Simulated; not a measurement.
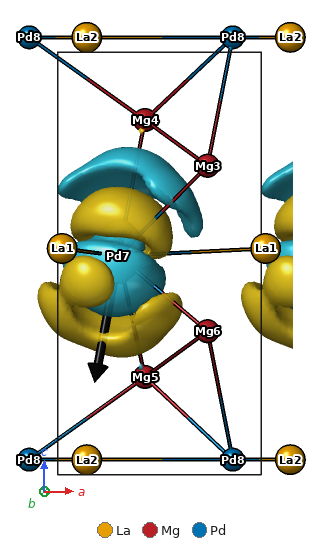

*LaMg$_{2}$Pd. Pd7 was moved by 0.15 Å along [−1 −1 −2] in the axes of the cell drawn (arrow, not to scale). Change of the density less the rigid motion of the neutral atom's own density: yellow surfaces at +0.006 and cyan ones at −0.006 e/Å³, in the cell of the calculation (origin moved) seen along the b axis.*

Space group Cmcm. The cell comes from a database of computed structures, not from a measurement.

Level of theory: DFT PBE, scalar-relativistic, plane waves, PAW.

In a PAW calculation such maps are meaningful between the atoms, not at the nuclei.

### Describe the electronic response.

About 0.19 e is rearranged in the cell. Outside the cores the largest gain lies at the edge of the masked core of Pd, and the largest loss lies there too, on other sides.

### How much does the computed force on the atom change?

The force on it changes by 0.59 eV/Å along the move, against it: a stiffness of about 4 eV/Å² for this sublattice shift.

Run times: 3.6 min (moved atom) and 110 s (base cell), on 2 threads of Arm Neoverse N1, with other jobs on the host.
